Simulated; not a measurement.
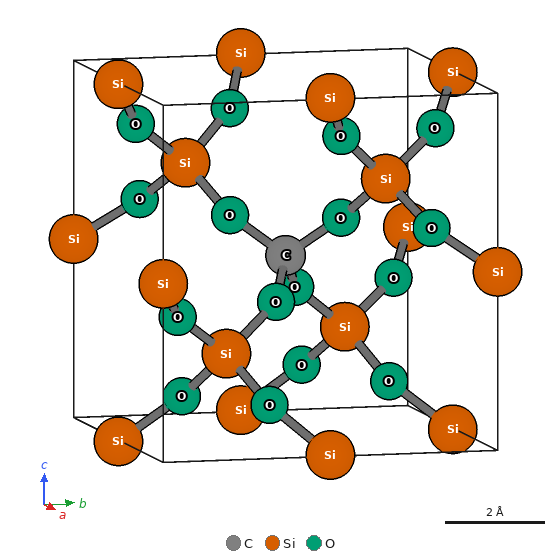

The image is a ball-and-stick drawing of a crystal, viewed slightly off an axis. The parallelepiped is the supercell. The host is SiO$_{2}$, in a cell of 24 sites, and the cell is neutral.

What kind of defect was put in?

Answer. Carbon on a silicon site (a substitutional impurity). It is bonded to four O in a tetrahedral arrangement at about 1.4 Å.

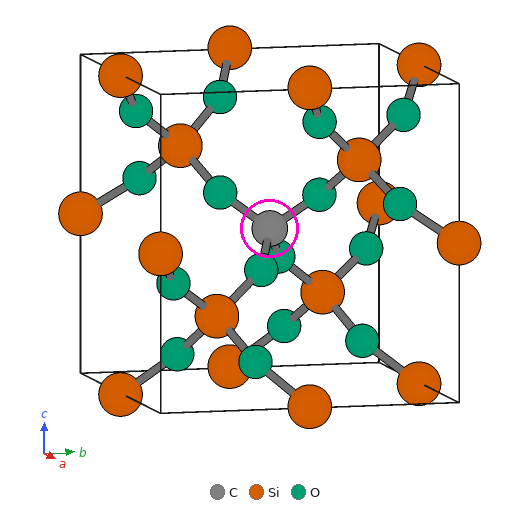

The same cell with a ring at the defect's site.

The atoms were relaxed in the host's cell with DFT PBEsol, scalar-relativistic, plane waves, PAW.

Timing: the PBEsol relaxation behind this (24 atoms in its input) needed 7.2 s on 8 threads of Arm Neoverse V2, with a peak memory of 0.5 GiB. The machine was shared, and the program was a development build.
